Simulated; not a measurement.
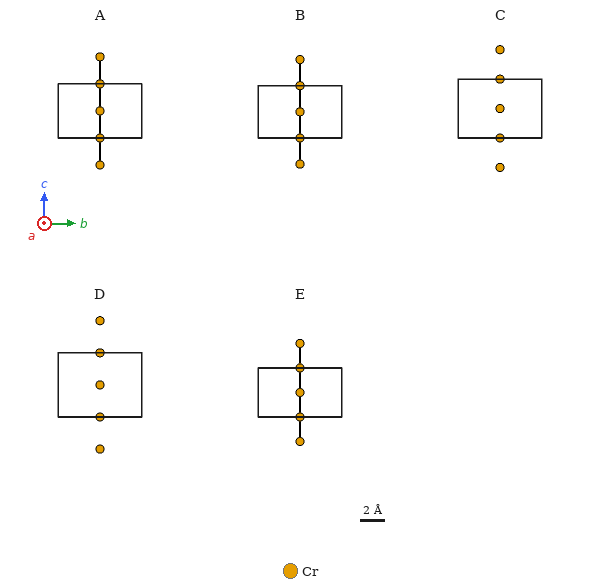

5 geometries from one relaxation of a wire of composition Cr, in shuffled order. Style: ball-and-stick. Shown: the cell of the calculation, with the vacuum cut short, along the a axis.

Case: ladder chain of atoms.

Theory: DFT PBEsol, scalar-relativistic, plane waves, PAW. Set-up: plane-wave cutoff 420 eV; k-point mesh 1 × 1 × 15; occupations gaussian; smearing width 0.05 eV; collinear spin; cell relaxed at fixed a, b, alpha, beta, gamma; force threshold 0.01 eV/Å; at most 45 steps.

### Put them in the order of the run, from the start to the converged end.

B, E, A, C, D. They are steps 0, 3, 5, 7, 17, at +2.452 eV per cell of the calculation, +1.783 eV per cell of the calculation, +1.089 eV per cell of the calculation, +0.393 eV per cell of the calculation relative to the last. The largest moves relative to the structure's centre, 0.34 Å, are those of Cr atoms. Along the periodic axis the drawn cell goes c 4.387 → 5.386 Å (+22.8 %). Among the contacts that change: Cr–Cr 2.303 → 1.630 Å, Cr–Cr 2.193 → 2.693 Å. Over 15 accepted moves (17 points after the start) the energy falls by 2.452 eV per cell of the calculation. Largest force component: 0.71 eV/Å at the start, 0.0012 eV/Å at the end. The SCF was repeated twice at an unchanged geometry on a basis and grid sized afresh for the cell, which shifted the energy by 0.128 eV per cell of the calculation at most. The program noted that the starting moments weren't kept. Cost: 6.6 min on 2 threads of Arm Neoverse V1 (shared host), peak memory 0.9 GiB.

Limits of the set-up: the k-point mesh may be coarse for a cell with partly filled bands.
